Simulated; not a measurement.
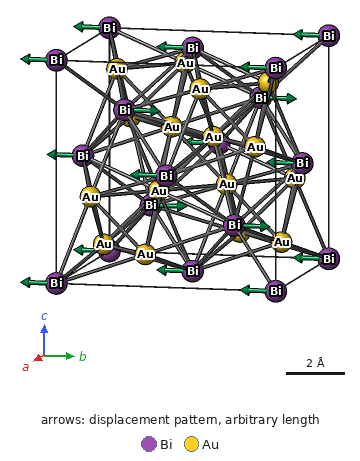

One vibrational mode of crystalline BiAu2 at the zone centre. The green arrows are the displacements of the atoms (eigenvector over the root of the mass), of arbitrary overall length and sign. A ball-and-stick model of the conventional cell (4 times the calculation's cell), seen slightly off an axis. Lengths and directions refer to the drawn axes.

Method: DFT LDA, scalar-relativistic, plane waves, PAW. Settings: plane-wave cutoff 420 eV; k-point mesh 8 × 8 × 8; occupations fermi dirac; smearing width 0.15 eV; no spin polarisation.

The frequencies depend somewhat on the k-mesh and the smearing.

Give the symmetry, activity and frequency of this mode.

Answer. This is the T₂g mode (triply degenerate; one member of the set is drawn) at 65 cm⁻¹, optical level 3 of 6, counted from below, Raman-active by symmetry. The Au atoms stay at rest; all motion is along b; atoms of one kind move against one another, with no net shift of their sublattice.

The LDA phonon run behind this needed 3.8 min of wall time on 2 threads of Arm Neoverse V1, with a peak memory of 3.1 GiB. The command was `dft run input.yaml --threads 2 --pin off --max-ram 6144MiB --backend cpu --events-out ev --progress --plain --runs-dir out`. The host was shared, and the program was a development build.
